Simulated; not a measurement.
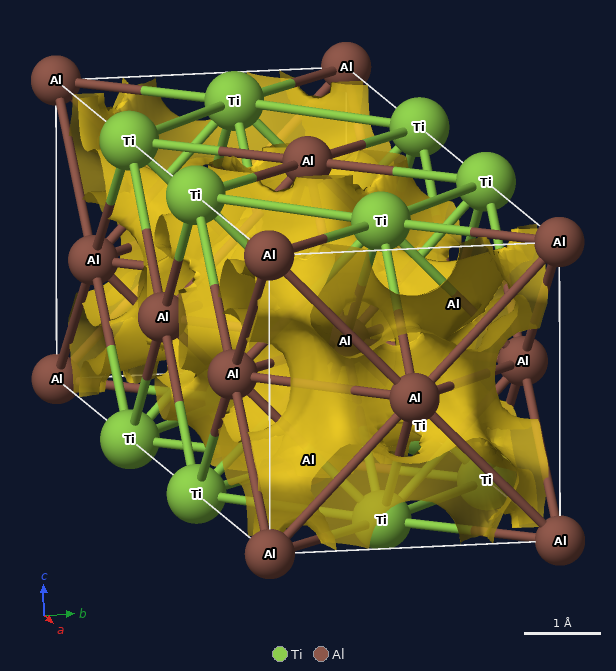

The picture shows: TiAl$_{2}$. Isosurface of the electron localisation function at 0.6 (yellow), seen slightly off an axis. Core shells and regions of very low density are left out. Sticks mark near contacts.

Space group C2/m; changed on purpose from its base cell (strain -0.0100 x Voigt [0, 0, 0, 1, 0, 0], atoms carried along); computed without spin polarisation.

Level of theory: DFT PBE, scalar-relativistic, plane waves, PAW.

Core electrons are frozen (PAW), and the valence fields are smoothed inside the atomic spheres.

Q: Identify the bonds, lone pairs and shells in this picture.

A: The surface consists of one network that runs through the whole crystal, counted in one cell of 12 atoms. Any copies at cell faces, edges or corners count once. Profiles from the grid: Al–Al (2.72 Å): the ELF peaks at about 0.70 between the atoms. Ti–Al (2.73 Å): the ELF is about 0.35 at the midpoint.

Q: Does the calculation make it a metal, or give it a gap?

A: It has no gap at the Fermi level in this calculation.

The PBE single point behind this (6 atoms in its input) took 54 s of wall time on one thread of AMD EPYC 7R43 (Zen 3), with a peak memory of 1 GiB. The command was `dft run input.yaml --threads 1 --pin off --max-ram 2560MiB --backend cpu --events-out ev --progress --plain --runs-dir out`. The host was shared, and the program was a development build.
